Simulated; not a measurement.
```cif
data_structure
_symmetry_space_group_name_H-M 'P 1'
_symmetry_Int_Tables_number 1
_cell_length_a 3.1216
_cell_length_b 3.1216
_cell_length_c 4.9616
_cell_angle_alpha 90.000
_cell_angle_beta 90.000
_cell_angle_gamma 120.000
_cell_volume 41.87
loop_
_atom_site_label
_atom_site_type_symbol
_atom_site_fract_x
_atom_site_fract_y
_atom_site_fract_z
_atom_site_occupancy
Ta1 Ta 0.33333 0.66667 0.25289 1
Ta2 Ta 0.66667 0.33333 0.74711 1
C1 C 0.00000 0.00000 0.00000 1
```

Space group P-3m1.

Level of theory: DFT PBE, scalar-relativistic, plane waves, PAW.

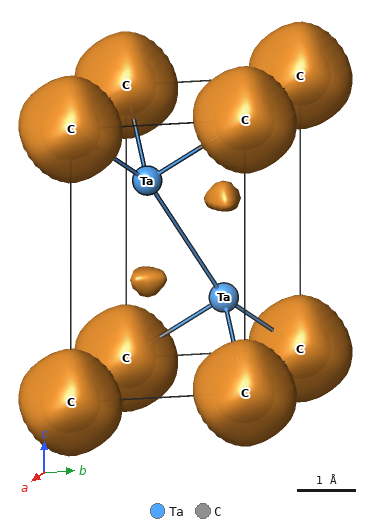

Ta$_{2}$C. Isosurface of the electron localisation function at 0.7 (orange), seen slightly off an axis. Core shells and regions of very low density are left out. Sticks mark near contacts.

Core electrons are frozen (PAW), and the valence fields are smoothed inside the atomic spheres.

**Where are the electrons localised?**

The ELF exceeds this value in one region wrapped around C (its valence shell) and two pockets between the atoms, centred on no nucleus (multi-centre or interstitial), counted in one cell of 3 atoms. Any copies at cell faces, edges or corners count once. Profiles from the grid: Ta–C (2.20 Å): the ELF peaks at about 0.75 in the valence shell of C, 0.7 Å from its nucleus, and is about 0.25 at the midpoint. Ta–Ta (3.04 Å): the ELF is about 0.40 at the midpoint.

**Does the calculation give a band gap?**

It has no gap at the Fermi level in this calculation.

Cost: a run of the PBE cell relaxation behind this (3 atoms in its input) took 27 s (wall time) on 2 threads of Arm Neoverse V1, with a peak memory of 0.43 GiB. Launch command: `dft run input.yaml --threads 2 --pin off --max-ram 5632MiB --backend cpu --events-out ev --progress --plain --runs-dir out`. The host was shared, and the program was a development build.
